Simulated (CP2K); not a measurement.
# Geometry relaxation, with input and output: PtS2 (part 2 of 4)

PtS2 (P-3m1, 3 atoms in the cell); DFT, PBE, Gaussian and plane waves, basis DZVP-MOLOPT-SR-GTH, GTH potentials (CP2K 2026.2); 5×5×5 k-mesh. The structure derives from an entry of the Crystallography Open Database. The geometry comes from this level: r2scan-rvv10.

Geometry of the input (Å; fractional positions):
```
3.5526  0.0000  0.0000
-1.7763  3.0767  0.0000
-0.0000  0.0000  5.1228
Pt 0.0000  -0.0000  -0.0000
S  0.3333  0.6667  0.2393
S  0.6667  0.3333  0.7607
```

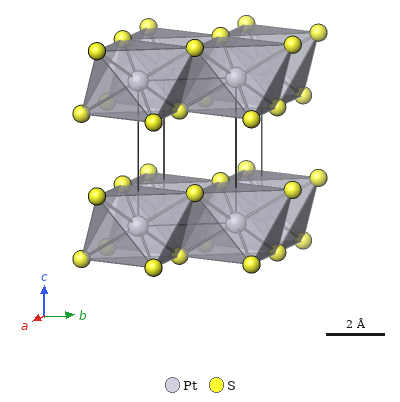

The structure as given in the input (polyhedral view of the cell of the calculation, seen slightly off an axis; polyhedra are completed across the faces of the cell).

**Log, continued**
```
 STRESS| Analytical stress tensor [bar]
 STRESS|                        x                   y                   z
 STRESS|      x        3.39567017782E+04  -6.22260951053E+02   3.54311550579E+02
 STRESS|      y       -6.22260951053E+02   3.32387432863E+04  -2.04888997157E+02
 STRESS|      z        3.54311550579E+02  -2.04888997157E+02   2.29173012959E+04
 STRESS| 1/3 Trace                                             3.00375821201E+04
 STRESS| Determinant                                           2.58518743297E+13

 STRESS| Eigenvectors and eigenvalues of the analytical stress tensor [bar]
 STRESS|                        1                   2                   3
 STRESS| Eigenvalues   2.29026242511E+04   3.28793390805E+04   3.43307830288E+04
 STRESS|      x          -0.031021961990      0.500153090515      0.865381143729
 STRESS|      y           0.017942288635      0.865936998632     -0.499831160172
 STRESS|      z           0.999357649770     -0.000021175007      0.035836955769

 SPGR STRESS| Symmetrized stress tensor [GPa]
 SPGR STRESS|                        x                   y                   z
 SPGR STRESS|      x        3.35852852790E+00   2.25589192570E-03   1.03835690772E-18
 SPGR STRESS|      y        2.25589192570E-03   3.36113138721E+00   9.08562261997E-19
 SPGR STRESS|      z        1.03835690772E-18   9.08562261997E-19   2.29173012959E+00
 SPGR STRESS| 1/3 Trace                                             3.00379668156E+00
 SPGR STRESS| Determinant                                           2.58700822668E+01

 SPGR STRESS| Eigenvectors and eigenvalues of the symmetrized stress tensor [GPa]
 SPGR STRESS|                        1                   2                   3
 SPGR STRESS| Eigenvalues   2.29173012959E+00   3.35722558286E+00   3.36243433225E+00
 SPGR STRESS|      x          -0.000000000000      0.865941415742      0.500145443349
 SPGR STRESS|      y          -0.000000000000     -0.500145443349      0.865941415742
 SPGR STRESS|      z           1.000000000000      0.000000000000      0.000000000000

 OPT| **************************************************************************
 OPT| Step number                                                              1
 OPT| Optimization method                                                   BFGS
 OPT| Total energy [hartree]                                     -140.6518987718
 OPT| Internal pressure [bar]                                   30037.9668156465
 OPT| Effective energy change [hartree]                            -0.0001688319
 OPT| Predicted energy change [hartree]                            -0.0000942542
 OPT| Scaling factor                                                0.0000000000
 OPT| Step size                                                     0.0090257771
 OPT| Trust radius                                                  0.4724315332
 OPT| Decrease in energy                                                     YES
 OPT| Used time [s]                                                       13.877
 OPT|
 OPT| Maximum step size                                             0.0090257771
 OPT| Convergence limit for maximum step size                       0.0030000000
 OPT| Maximum step size is converged                                          NO
 OPT|
 OPT| RMS step size                                                 0.0035450279
 OPT| Convergence limit for RMS step size                           0.0015000000
 OPT| RMS step size is converged                                              NO
 OPT|
 OPT| Maximum gradient                                              0.0074363041
 OPT| Convergence limit for maximum gradient                        0.0003000000
 OPT| Maximum gradient is converged                                           NO
 OPT|
 OPT| RMS gradient                                                  0.0028287028
 OPT| Convergence limit for RMS gradient                            0.0003000000
 OPT| RMS gradient is converged                                               NO
 OPT|
 OPT| Pressure deviation [bar]                                  30037.9668156465
 OPT| Pressure tolerance [bar]                                    300.0000000000
 OPT| Pressure is converged                                                   NO
 OPT| **************************************************************************
 OPT| Estimated peak process memory after this step [MiB]                    224

 --------------------------
 OPTIMIZATION STEP:      2
 --------------------------

 CELL| Volume [angstrom^3]:                                            56.886585
 CELL| Vector a [angstrom]:       3.574     0.000     0.000   |a| =     3.573806
 CELL| Vector b [angstrom]:      -1.776     3.101     0.000   |b| =     3.573820
 CELL| Vector c [angstrom]:      -0.000     0.000     5.133   |c| =     5.132870
 CELL| Angle (b,c), alpha [degree]:                                    90.000000
 CELL| Angle (a,c), beta  [degree]:                                    90.000000
 CELL| Angle (a,b), gamma [degree]:                                   119.803762
 CELL| Numerically orthorhombic:                                              NO
 CELL| Periodicity                                                           XYZ

 Extrapolation method: initial_guess

 Number of electrons:                                                         30
 Number of occupied orbitals:                                                 15
 Number of molecular orbitals:                                                24

 Number of orbital functions:                                                 52
 Number of independent orbital functions:                                     52

 SCF WAVEFUNCTION OPTIMIZATION

  ------------------------------------------------------------------------------
     1 Broy./Diag. 0.30E+00    0.7     0.50294149      -141.0026523097 -1.41E+02
     2 Broy./Diag. 0.30E+00    0.9     0.21121430      -142.3815550507 -1.38E+00
     3 Broy./Diag. 0.30E+00    0.9     0.02274865      -140.5499104538  1.83E+00
     4 Broy./Diag. 0.30E+00    0.9     0.00765816      -140.6641880599 -1.14E-01
     5 Broy./Diag. 0.30E+00    1.0     0.00127740      -140.6358798275  2.83E-02
     6 Broy./Diag. 0.30E+00    1.0     0.00123876      -140.6460494426 -1.02E-02
     7 Broy./Diag. 0.30E+00    0.9     0.00004031      -140.6531920818 -7.14E-03
     8 Broy./Diag. 0.30E+00    0.9     0.00003189      -140.6523646184  8.27E-04
     9 Broy./Diag. 0.30E+00    1.0     0.00000832      -140.6522058645  1.59E-04
    10 Broy./Diag. 0.30E+00    1.0     0.00000184      -140.6521974729  8.39E-06
    11 Broy./Diag. 0.30E+00    1.1     0.00000197      -140.6522128398 -1.54E-05
    12 Broy./Diag. 0.30E+00    0.9     0.00000017      -140.6522117581  1.08E-06

  *** SCF run converged in    12 steps ***

  Electronic density on regular grids:        -29.9999999995        0.0000000005
  Core density on regular grids:               29.9999999976       -0.0000000024
  Total charge density on r-space grids:       -0.0000000018
  Total charge density g-space grids:          -0.0000000018

  Overlap energy of the core charge distribution:               0.00000000046025
  Self energy of the core charge distribution:               -231.15653223070930
  Core Hamiltonian energy:                                     51.31711442433519
  Hartree energy:                                              55.39206912056631
  Exchange-correlation energy:                                -16.20486307272203
  Electronic entropic energy:                                  -0.00000000000014
  Fermi energy:                                                 0.29290328638950

  Total energy:                                              -140.65221175806974
  Total energy (extrapolated to T->0):                       -140.65221175806965

 ENERGY| Total FORCE_EVAL ( QS ) energy [hartree]           -140.652207650311567

 FORCES| Atomic forces [hartree/bohr]
 FORCES|   Atom     x               y               z               |f|
 FORCES|      1 -3.10452069E-09 -2.13988586E-09  6.91376758E-09   7.87510904E-09
 FORCES|      2  3.74122855E-04 -2.17430428E-04 -2.25086868E-03   2.29208501E-03
 FORCES|      3 -3.74119752E-04  2.17432567E-04  2.25086177E-03   2.29207792E-03
 FORCES| Sum    -1.64143471E-12 -5.16556849E-13  3.38775405E-12
 FORCES| Total atomic force                                       3.79973899E-12

 STRESS| Analytical stress tensor [bar]
 STRESS|                        x                   y                   z
 STRESS|      x        8.09433928892E+03  -3.03369729044E+03   1.62624339794E+03
 STRESS|      y       -3.03369729044E+03   4.60944284031E+03  -9.45172427457E+02
 STRESS|      z        1.62624339794E+03  -9.45172427457E+02   4.19840999313E+03
 STRESS| 1/3 Trace                                             5.63406404079E+03
 STRESS| Determinant                                           1.07909568589E+11

 STRESS| Eigenvectors and eigenvalues of the analytical stress tensor [bar]
 STRESS|                        1                   2                   3
 STRESS| Eigenvalues   2.85338616182E+03   3.62967716221E+03   1.04191287983E+04
 STRESS|      x           0.500048128725     -0.252534917025      0.828358608720
 STRESS|      y           0.865988620816      0.141458818939     -0.479638521349
 STRESS|      z           0.003946843743      0.957191474172      0.289428582205

 SPGR STRESS| Symmetrized stress tensor [GPa]
 SPGR STRESS|                        x                   y                   z
 SPGR STRESS|      x        6.35328609118E-01   2.18094023838E-03  -1.14292227989E-17
 SPGR STRESS|      y        2.18094023838E-03   6.37833936730E-01  -3.62150988072E-18
 SPGR STRESS|      z       -1.14292227989E-17  -3.62150988072E-18   4.19840999313E-01
 SPGR STRESS| 1/3 Trace                                             5.64334515054E-01
 SPGR STRESS| Determinant                                           1.70131912624E-01

 SPGR STRESS| Eigenvectors and eigenvalues of the symmetrized stress tensor [GPa]
 SPGR STRESS|                        1                   2                   3
 SPGR STRESS| Eigenvalues   4.19840999313E-01   6.34066185066E-01   6.39096360782E-01
 SPGR STRESS|      x           0.000000000000      0.865465094919      0.500969230070
 SPGR STRESS|      y           0.000000000000     -0.500969230070      0.865465094919
 SPGR STRESS|      z           1.000000000000     -0.000000000000     -0.000000000000

 OPT| **************************************************************************
 OPT| Step number                                                              2
 OPT| Optimization method                                                   BFGS
 OPT| Total energy [hartree]                                     -140.6522076503
 OPT| Internal pressure [bar]                                    5643.3451505362
 OPT| Effective energy change [hartree]                            -0.0003088785
 OPT| Predicted energy change [hartree]                            -0.0003003509
 OPT| Scaling factor                                                0.0000000000
 OPT| Step size                                                     0.0371935557
 OPT| Trust radius                                                  0.4724315332
 OPT| Decrease in energy                                                     YES
 OPT| Used time [s]                                                       13.647
 OPT|
 OPT| Maximum step size                                             0.0371935557
 OPT| Convergence limit for maximum step size                       0.0030000000
 OPT| Maximum step size is converged                                          NO
 OPT|
 OPT| RMS step size                                                 0.0141573205
 OPT| Convergence limit for RMS step size                           0.0015000000
 OPT| RMS step size is converged                                              NO
 OPT|
 OPT| Maximum gradient                                              0.0022464624
 OPT| Convergence limit for maximum gradient                        0.0003000000
 OPT| Maximum gradient is converged                                           NO
 OPT|
 OPT| RMS gradient                                                  0.0009640784
 OPT| Convergence limit for RMS gradient                            0.0003000000
 OPT| RMS gradient is converged                                               NO
 OPT|
 OPT| Pressure deviation [bar]
[...]
ce limit for maximum gradient                        0.0003000000
 OPT| Maximum gradient is converged                                          YES
 OPT|
 OPT| RMS gradient                                                  0.0000811274
 OPT| Convergence limit for RMS gradient                            0.0003000000
 OPT| RMS gradient is converged                                              YES
 OPT|
 OPT| Pressure deviation [bar]                                   -607.5790658301
 OPT| Pressure tolerance [bar]                                    300.0000000000
 OPT| Pressure is converged                                                   NO
 OPT| **************************************************************************
 OPT| Estimated peak process memory after this step [MiB]                    233

 --------------------------
 OPTIMIZATION STEP:     19
 --------------------------

 CELL| Volume [angstrom^3]:                                            62.099086
 CELL| Vector a [angstrom]:       3.573     0.000     0.000   |a| =     3.572837
 CELL| Vector b [angstrom]:      -1.777     3.100     0.000   |b| =     3.573112
 CELL| Vector c [angstrom]:      -0.000    -0.000     5.607   |c| =     5.606732
 CELL| Angle (b,c), alpha [degree]:                                    90.000000
 CELL| Angle (a,c), beta  [degree]:                                    90.000000
 CELL| Angle (a,b), gamma [degree]:                                   119.819981
 CELL| Numerically orthorhombic:                                              NO
 CELL| Periodicity                                                           XYZ

 Extrapolation method: initial_guess

 Number of electrons:                                                         30
 Number of occupied orbitals:                                                 15
 Number of molecular orbitals:                                                24

 Number of orbital functions:                                                 52
 Number of independent orbital functions:                                     52

 SCF WAVEFUNCTION OPTIMIZATION

  ------------------------------------------------------------------------------
     1 Broy./Diag. 0.30E+00    0.9     0.51463758      -140.9899760768 -1.41E+02
     2 Broy./Diag. 0.30E+00    1.2     0.21591815      -142.4082073065 -1.42E+00
     3 Broy./Diag. 0.30E+00    1.5     0.02126340      -140.5541615809  1.85E+00
     4 Broy./Diag. 0.30E+00    1.3     0.00760341      -140.6650542754 -1.11E-01
     5 Broy./Diag. 0.30E+00    1.3     0.00115373      -140.6380023149  2.71E-02
     6 Broy./Diag. 0.30E+00    1.0     0.00139827      -140.6472092781 -9.21E-03
     7 Broy./Diag. 0.30E+00    1.3     0.00003490      -140.6539955261 -6.79E-03
     8 Broy./Diag. 0.30E+00    1.1     0.00004482      -140.6529822953  1.01E-03
     9 Broy./Diag. 0.30E+00    1.2     0.00000664      -140.6527501875  2.32E-04
    10 Broy./Diag. 0.30E+00    1.3     0.00000285      -140.6527446623  5.53E-06
    11 Broy./Diag. 0.30E+00    1.4     0.00000273      -140.6527696549 -2.50E-05
    12 Broy./Diag. 0.30E+00    1.4     0.00000024      -140.6527703608 -7.06E-07

  *** SCF run converged in    12 steps ***

  Electronic density on regular grids:        -29.9999999998        0.0000000002
  Core density on regular grids:               29.9999999976       -0.0000000024
  Total charge density on r-space grids:       -0.0000000022
  Total charge density g-space grids:          -0.0000000022

  Overlap energy of the core charge distribution:               0.00000000047156
  Self energy of the core charge distribution:               -231.15653223070930
  Core Hamiltonian energy:                                     51.30784940688977
  Hartree energy:                                              55.39235930377233
  Exchange-correlation energy:                                -16.19644684121499
  Electronic entropic energy:                                  -0.00000000000000
  Fermi energy:                                                 0.24891749091266

  Total energy:                                              -140.65277036079061
  Total energy (extrapolated to T->0):                       -140.65277036079061

 ENERGY| Total FORCE_EVAL ( QS ) energy [hartree]           -140.652763739658099

 FORCES| Atomic forces [hartree/bohr]
 FORCES|   Atom     x               y               z               |f|
 FORCES|      1 -3.22485811E-09  2.23295791E-09  3.45508081E-09   5.22717843E-09
 FORCES|      2  3.65572567E-04 -2.23748393E-04 -2.68938646E-05   4.29453054E-04
 FORCES|      3 -3.65569343E-04  2.23746160E-04  2.68904095E-05   4.29448929E-04
 FORCES| Sum    -1.59189339E-13 -4.54687503E-13  1.51362653E-14
 FORCES| Total atomic force                                       4.81986595E-13

 STRESS| Analytical stress tensor [bar]
 STRESS|                        x                   y                   z
 STRESS|      x        1.41560208005E+03  -2.51091021144E+03   1.27993834204E+03
 STRESS|      y       -2.51091021144E+03  -1.62820959892E+03  -7.83409640291E+02
 STRESS|      z        1.27993834204E+03  -7.83409640291E+02   5.56559828125E-01
 STRESS| 1/3 Trace                                            -7.06836530144E+01
 STRESS| Determinant                                           6.82927133353E+09

 STRESS| Eigenvectors and eigenvalues of the analytical stress tensor [bar]
 STRESS|                        1                   2                   3
 STRESS| Eigenvalues  -3.04354974388E+03  -6.45366101276E+02   3.47686488612E+03
 STRESS|      x           0.486084372005     -0.355385200050      0.798387965139
 STRESS|      y           0.873672325844      0.176227305281     -0.453476133801
 STRESS|      z           0.020460946864      0.917957132147      0.396151553316

 SPGR STRESS| Symmetrized stress tensor [GPa]
 SPGR STRESS|                        x                   y                   z
 SPGR STRESS|      x       -9.54794533902E-03  -2.96587804174E-05   3.11508811367E-18
 SPGR STRESS|      y       -2.96587804174E-05  -9.58390805007E-03  -5.19208853374E-19
 SPGR STRESS|      z        3.11508811367E-18  -5.19208853374E-19   5.56559828125E-05
 SPGR STRESS| 1/3 Trace                                            -6.35873246876E-03
 SPGR STRESS| Determinant                                           5.09284248003E-09
```

The PBE relaxation behind this (3 atoms in its input) took 6.1 min of wall time on 2 threads of Arm Neoverse N1. Launch command: `cp2k.psmp -i run.inp`. The host was shared with other jobs.
